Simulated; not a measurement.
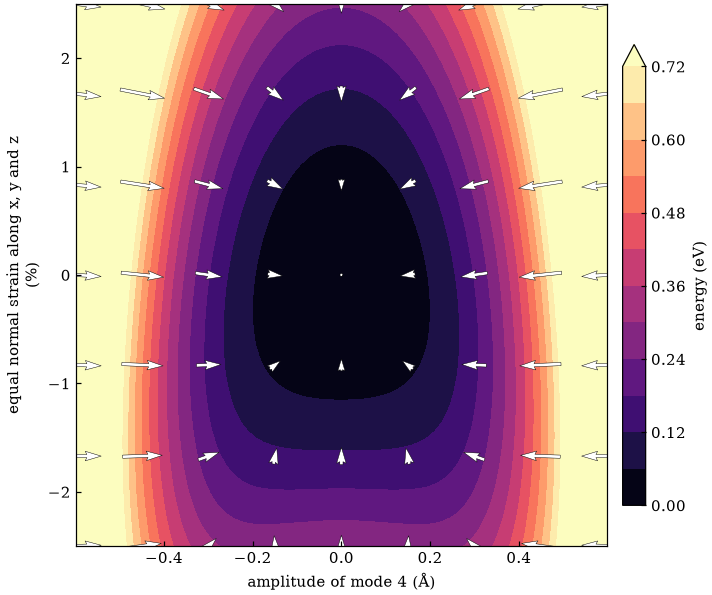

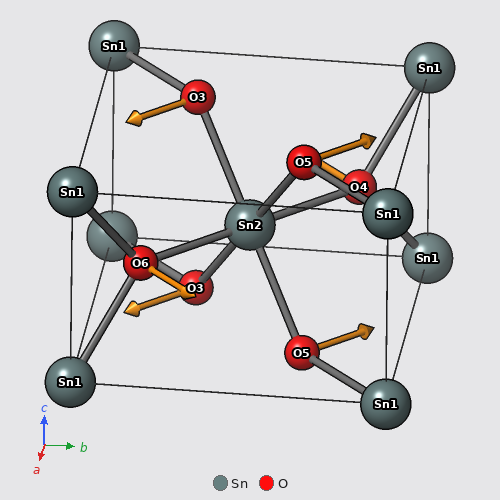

Energy landscape of SnO₂ (P4_2/mnm, No. 136; 6 atoms in the cell). The energy is mapped over a normal mode and a strain (zone-centre modes of the 6-atom cell of this scan) (x along [1 0 0], y along [0 1 0], z along [0 0 1] of the conventional cell). Coordinates scanned: (1) amplitude of mode 4 (103 cm⁻¹), largest displacement in the unstrained cell; (2) equal normal strain along x, y and z. Nothing is relaxed (the pattern is fixed in fractional coordinates). Grid: 9 × 7 points; 35 points were computed and 28 follow by symmetry. Points are written as (first, second). Energies: eV per cell, counted from the lowest grid point. Method: DFT LDA, scalar-relativistic, plane waves, PAW. Settings: cutoff 520 eV, k-mesh 6×6×8 in the order of the run's cell vectors, gaussian smearing 0.05 eV, no spin polarisation.

In the figure: filled contours, arrows along the force (downhill), their lengths compressed, one colour for all values above the top of the scale. Between grid points the surface is interpolated. The second picture is the structure at the lowest point

> Summarise what can be read from the map.

The lowest grid point is at (0.000 Å, 0.00 %). It is the only kind of minimum in the scanned range. The highest grid point, (−0.598 Å, 2.50 %), lies 2.06 eV above the lowest.

Grid values (eV):

```tsv
second ↓, first →	−0.598	−0.449	−0.299	−0.149	0.000	0.149	0.299	0.449	0.598
2.50	2.06	1.06	0.54	0.31	0.25	0.31	0.54	1.06	2.06
1.67	1.85	0.87	0.38	0.17	0.11	0.17	0.38	0.87	1.85
0.83	1.68	0.71	0.25	0.07	0.03	0.07	0.25	0.71	1.68
0.00	1.55	0.60	0.18	0.03	0.00	0.03	0.18	0.60	1.55
−0.83	1.46	0.54	0.16	0.05	0.03	0.05	0.16	0.54	1.46
−1.67	1.43	0.53	0.21	0.13	0.13	0.13	0.21	0.53	1.43
−2.50	1.45	0.59	0.32	0.28	0.30	0.28	0.32	0.59	1.45
```

The whole map (35 points run) took 7.3 min on 2 threads of Arm Neoverse N1 (shared host).

PAW datasets: the set soft_1.
